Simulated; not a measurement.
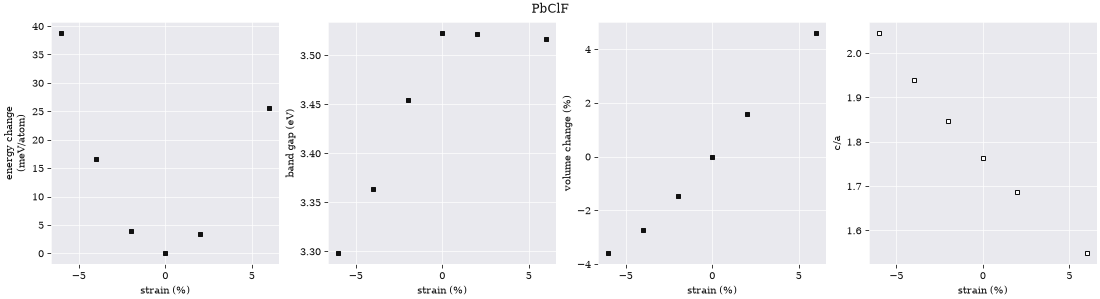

The plot gives the computed energy change, band gap, volume change and c/a against strain for PbClF, space group P4/nmm (No. 129).

The given structure:
```xyz
6
Lattice="4.1119 0.0000 0.0000 0.0000 4.1119 0.0000 0.0000 0.0000 7.2487" Properties=species:S:1:pos:R:3 pbc="T T T"
Pb    2.0560    0.0000    1.5075
Pb    0.0000    2.0560    5.7413
Cl    2.0560    0.0000    4.6820
Cl    0.0000    2.0560    2.5667
F     0.0000    0.0000    0.0000
F     2.0560    2.0560    0.0000
```

Method: energy, stress and cell of a relaxed crystal along a series of strains, atoms and what the cell freedom names relaxed within the symmetry; plane waves with PAW datasets, Γ-centred k mesh; energies extrapolated to zero smearing. Level: PBE with D3(BJ), no spin polarisation.

wave cutoff 420 eV; k mesh 6×6×4; occupations Gaussian; smearing width 0.02 eV; strain kind biaxial in the ab plane; cell freedom length and tilt of c free.

The point at strain 4 % is left out of the plot. What does the calculation give there?

```tsv
strain (%)	energy change (meV/atom)	band gap (eV)	volume change (%)	c/a
4	12.36	3.521	3.13	1.6163
```

Wall-clock times with 6 atoms in the input: PBE+D3(BJ) single point, 5.6 s; PBE+D3(BJ) cell relaxation (6 runs), 46 to 73 s each. They ran on one thread of Arm Neoverse V2. The times give a sense of scale, and aren't a controlled comparison. The hosts were shared with other jobs. The program was a development build.
